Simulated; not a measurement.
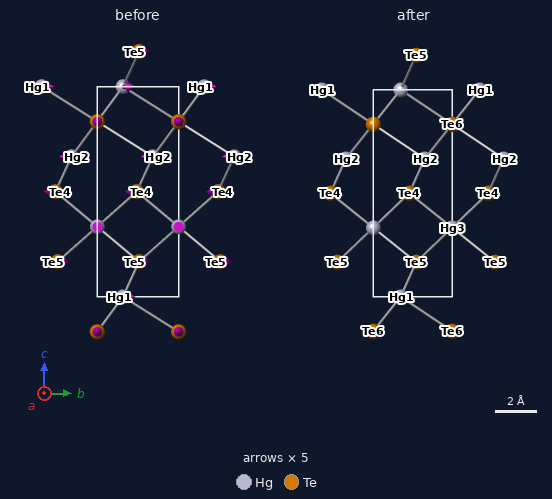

The structure of a crystal of HgTe (set up in P3_121) before (left) and after (right) a relaxation, at one scale. The purple arrows give the displacements (the part carried along by the change of the cell is left out), magnified 5 times.

A ball-and-stick model of the cell of the calculation, seen along the a axis.

Computed with DFT PBE+D3(BJ), scalar-relativistic, plane waves, PAW. Settings: plane-wave cutoff 420 eV; k-point mesh 6 × 6 × 4; occupations gaussian; smearing width 0.02 eV; no spin polarisation; cell and atoms relaxed; force threshold 0.005 eV/Å; at most 80 steps.

Question: What changed between the two?

Answer: The largest moves relative to the cell, 0.14 Å, are those of Hg1, Hg2 and Hg3. Hg1 goes along [1 1 0]. By element the largest moves are Hg 0.14 Å, Te 0.13 Å. The drawn cell changes as follows: a = b 4.655 → 4.518 Å (−2.9 %), c 10.423 → 10.264 Å (−1.5 %); the volume changes by −7.2 %. Near-neighbour distances that change, for instance: Hg1–Te5 3.327 → 3.129 Å, Hg1–Te5 (another image) 2.719 → 2.752 Å. Among the angles between lasting bonds that change: Te5–Hg1–Te6 168.4° → 165.8°. The space group stays P3_121 (No. 152). After 4 accepted moves (5 points after the start) the energy has fallen by 15.2 meV per atom. The largest force component goes from 0.15 to 0.0031 eV/Å. The pressure goes from −0.96 to 0.02 GPa. The SCF was repeated once at an unchanged geometry on a basis and grid sized afresh for the cell, which shifted the energy by 0.5 meV per atom at most. The run took 34 s on 4 threads of Intel(R) Xeon(R) Platinum 8259CL CPU @ 2.50GHz (Skylake/Cascade Lake), with other jobs on the host, peak memory 0.76 GiB.
